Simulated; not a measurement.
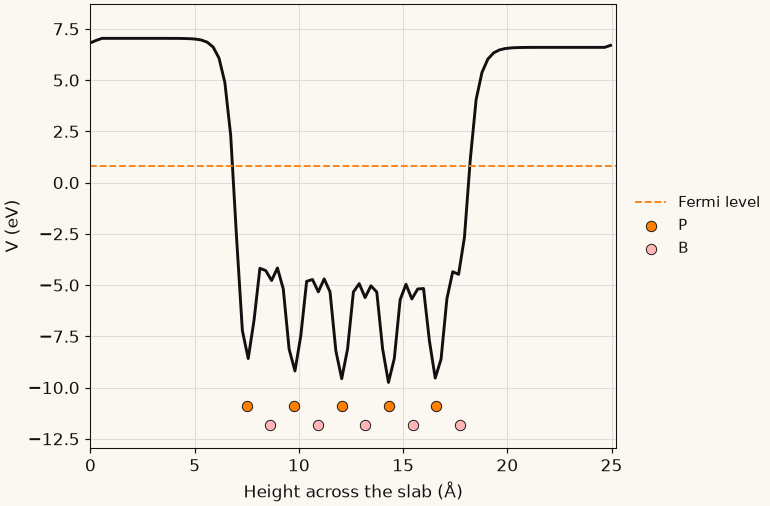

Plane-averaged electrostatic potential energy of an electron across the slab; circles at the bottom mark the heights of the atoms.

System: a (100) slab cut from BP (F-43m), unrelaxed, ended by B above and P below, 10 atoms in the cell.

Method: DFT PBE, scalar-relativistic, plane waves, PAW, no spin polarisation, 8×8×1 k mesh, Gaussian smearing of 0.05 eV.

**Read off the work function of each face.**

The work function is 5.80 eV at the right face and 6.24 eV at the left.

**How thick are slab and vacuum?**

The outermost atoms are 10.2 Å apart, which leaves 15.0 Å of vacuum in a cell 25.2 Å high.

**Do the two faces differ, and what does that say about the slab's dipole?**

The vacuum level is 0.44 eV higher at the left than at the right, so the slab carries a dipole along its normal; the ramp in the vacuum, at or near the edge of the plot, is the dipole correction that keeps each side flat.

The atoms aren't at rest in this cell (largest force 1.8 eV/Å), so the relaxed material can differ.

Run time: the PBE single point behind this (10 atoms in its input) took 26 s (wall time) on one thread of Intel Xeon Platinum 8259CL (Skylake/Cascade Lake), with a peak memory of 0.53 GiB. The host was shared, so the time is rough. The program was a development build.
